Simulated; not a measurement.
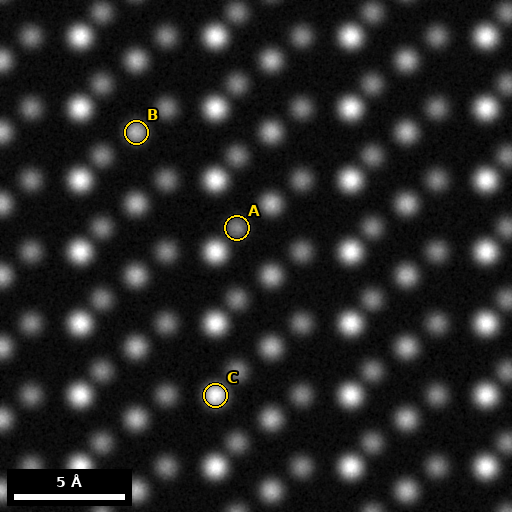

HAADF-like image of ScCuS₂ (P3m1, No. 156) along [100]. Simulation: incoherent imaging, intensity Z^1.8 per atom, probe width 0.72 Å, thin sample. The display is stretched by a gamma of 0.65; percentages refer to the linear signal. Shot noise was added. Structure: the geometry given to an electronic-structure calculation, possibly off equilibrium.

```xyz
4
Lattice="3.7333 0.0000 0.0000 -1.8666 3.2331 0.0000 0.0000 0.0000 6.0980" Properties=species:S:1:pos:R:3 pbc="T T T"
S     0.0000    0.0000    1.3660
S     0.0000    2.1554    4.5479
Cu    0.0000    0.0000    3.5820
Sc    1.8666    1.0777    0.0000
```

Question: Name the elements in each circled column.

Answer: A: S (1 S per 3.73 Å along the beam; about 35 % of the brightest peak). B: Sc (1 Sc per 3.73 Å along the beam; about 55 % of the brightest peak). C: Cu (1 Cu per 3.73 Å along the beam; the brightest kind). Brightness is counted from the darkest point of the image.

The calculation behind this (8 atoms in its input) took 56 s of wall time on 2 threads of Arm Neoverse V1, with a peak memory of 0.82 GiB. The host was shared, so the time is rough. The program was a development build.
